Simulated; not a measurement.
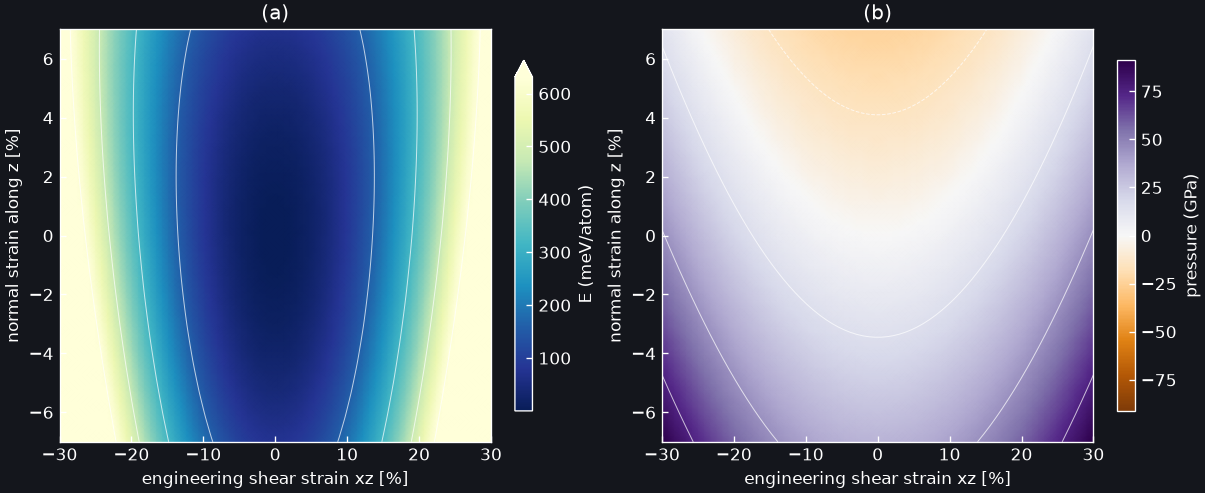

BN (F-43m, No. 216; 2 atoms in the cell). The energy is mapped over two homogeneous strains. Coordinates scanned: (1) engineering shear strain xz; (2) normal strain along z. Nothing is relaxed (fractional coordinates fixed). The grid has 7 × 7 points; 28 points were computed and 21 follow by symmetry. Points are written as (first, second). All energies are given in meV/atom relative to the lowest grid point. The band gap closes in part of the range. Computed with an electronic-structure code, DFT LDA, scalar-relativistic, plane waves, PAW. Settings: cutoff 520 eV, k-mesh 12×12×12, gaussian smearing 0.05 eV, no spin polarisation.

Panel (a) is the energy; panel (b) is the computed pressure, in GPa.

The picture shows a smooth colour map with a few white contour lines, one colour for all values above the top of the scale. Between grid points the surface is interpolated.

How does the pressure vary over the map, and what is it at the lowest grid point?

Answer. It runs from −24 GPa at (0 %, 7.00 %) to 91 GPa at (−30 %, −7.00 %). At the lowest grid point, (0 %, 0.00 %), it is 0 GPa.

PAW datasets: the set soft_1.

The run behind this (2 atoms in its input) took 4.8 min of wall time on one thread of Arm Neoverse N1. Launch command: `dft run input.yaml --threads 1 --pin off --max-ram 2048MiB --backend cpu --events-out ev --progress --plain --runs-dir out`. The host was shared, and the program was a development build.
